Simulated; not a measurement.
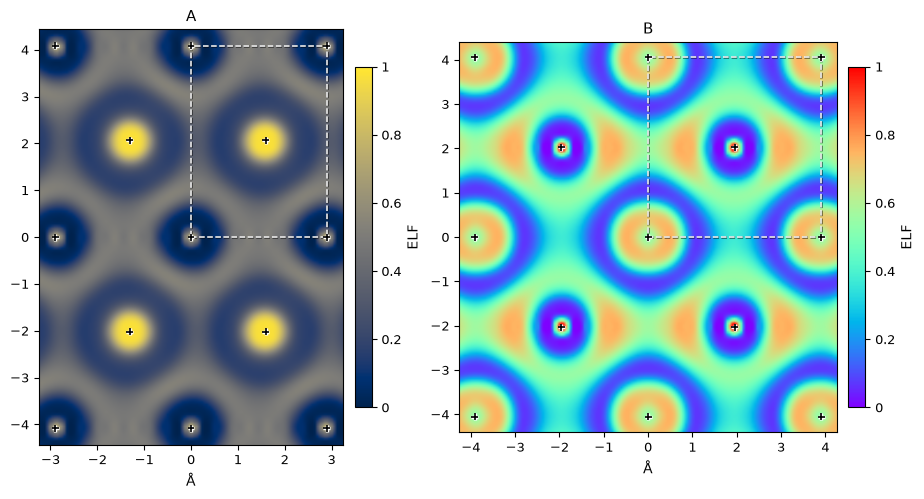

The ELF of 2 systems, each on a plane through atoms (crosses mark nuclei in the plane).

Method: DFT PBE, scalar-relativistic, plane waves, PAW.

System 1: TiAl, the (11̄0) plane of the conventional cell. Space group P4/mmm; computed without spin polarisation; PAW files of the earlier set (soft_1).

```xyz
2
Lattice="2.8688 0.0000 0.0000 0.0000 2.8688 0.0000 0.0000 0.0000 3.9136" Properties=species:S:1:pos:R:3 pbc="T T T"
Ti    0.0000    0.0000    0.0000
Al    1.4344    1.4344    1.9568
```

System 2: AlNi, the (110) plane of the conventional cell. Space group Pm; a cell that goes back to a database of computed crystals (as listed there, or changed since), not necessarily the ambient phase; not relaxed (largest force 0.8 eV/Å); computed without spin polarisation; PAW files of the earlier set (soft_1).

```
Al Ni
1.0
     2.04263   -2.04260    0.00000
     2.04263    2.04260    0.00000
     0.00000    0.00000    2.90044
Al Ni
1 1
Direct
  0.99308 0.00000 0.96552
  0.50318 0.50000 0.51585
```

> Match each panel to its system.

Panel A is system 2, AlNi: the plane holds Al and Ni. Al–Ni (2.41 Å): the ELF is about 0.40 at the midpoint. Panel B is system 1, TiAl: the plane holds Ti and Al. Ti–Al (2.82 Å): the ELF is about 0.35 at the midpoint.

Cost: of two timed runs behind this (PBE single point; inputs of 2 atoms), the shorter took 11 s of wall time and the longer 35 s, on 1 to 4 threads of Arm Neoverse V1. Launch command of the longer: `dft run input.yaml --threads 4 --pin off --max-ram 8192MiB --backend cpu --events-out ev --progress --plain --runs-dir out`. The hosts were shared with other jobs. The program was a development build.
